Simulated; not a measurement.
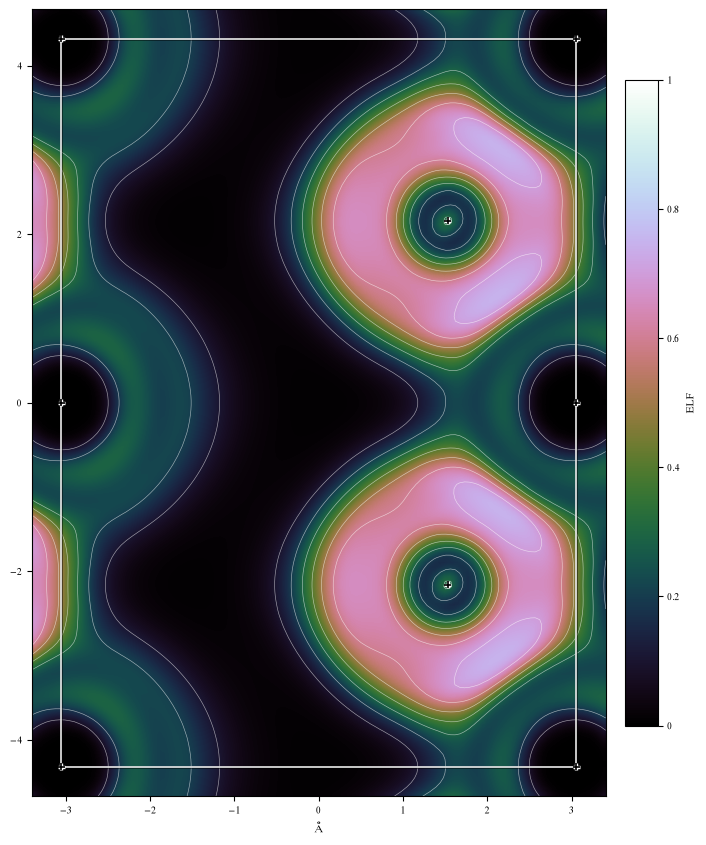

The ELF on a plane through atoms (crosses mark nuclei in the plane).

The calculation used an electronic-structure code, DFT PBE+D3(BJ), scalar-relativistic, plane waves, PAW.

Candidates:
A. In₃As₃H₂ (slab), a = 8.64 Å, b = 6.11 Å, c = 21.75 Å, α = 90.00°, β = 90.00°, γ = 90.00°. Relaxed with some atoms held in place (force components of up to 0.6 eV/Å remain on those).
B. InAs, a = 6.11 Å, b = 6.11 Å, c = 6.11 Å, α = 90.00°, β = 90.00°, γ = 90.00°. Space group F-43m.
C. HfO₂, a = 5.07 Å, b = 5.07 Å, c = 5.07 Å, α = 90.00°, β = 90.00°, γ = 90.00°. Space group Fm-3m.

Q: Which candidate gave the map?

A: Candidate B: InAs on the (110) plane of the conventional cell, which holds In and As. In–As (2.65 Å): the ELF peaks at about 0.75 between the atoms.

Run times: 3 timed runs behind this (inputs of 2 to 16 atoms) needed 2.6 s to 2.3 min of wall time each, on 4 to 8 threads of various AMD EPYC and Intel Xeon processors. The hosts were shared, and the program was a development build.
